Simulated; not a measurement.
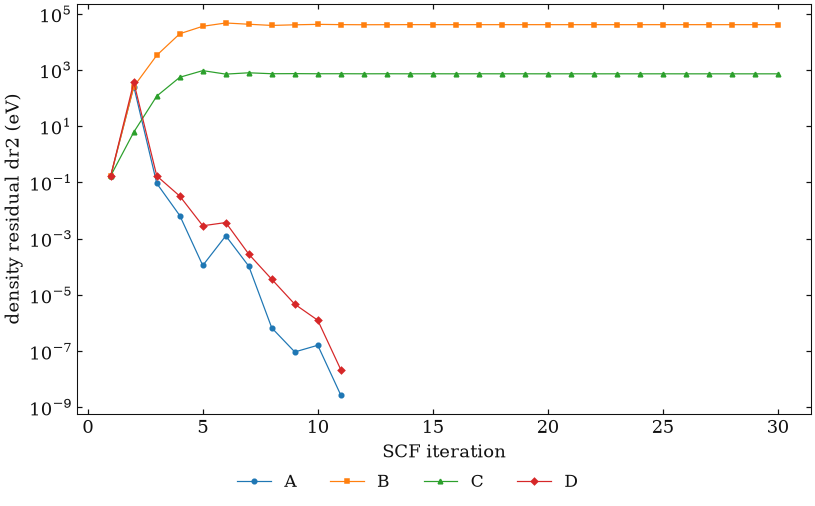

Several SCF runs on one cell, each with SCF settings of its own.
System: Fe3O4 (Fd-3m, 14 atoms in the cell).
Method: DFT, PBE, PAW, plane waves, scalar-relativistic; cutoff 420 eV, 3×3×3 k-mesh, Fermi–Dirac smearing of 0.05 eV.
All start from atomic densities corrected by a trained network.
Iteration limit: 30.

A: Broyden, beta 0.7, history 8, no preconditioner
B: linear mixing, beta 0.7, no preconditioner
C: linear mixing, beta 0.1, no preconditioner
D: Anderson, beta 1.0, history 8, no preconditioner

### How did each run end?

Run A converged in 11 iterations. Run D converged in 11 iterations. Run B stopped unconverged after 30 (the residual grew by about 5 orders of magnitude and ended in a two-step oscillation of the energy, not drawn). Run C stopped unconverged after 30 (the residual grew by about 4 orders of magnitude and ended in a two-step oscillation of the energy, not drawn).

The converged runs agree in energy within 1 meV per atom.

Time and hardware: 4 timed runs behind this (inputs of 14 atoms; 2 unconverged or failed) lasted 1.9 to 37 s of wall time each, on 2 threads of Intel Xeon 6975P-C (Granite Rapids). The hosts were shared, and the program was a development build.
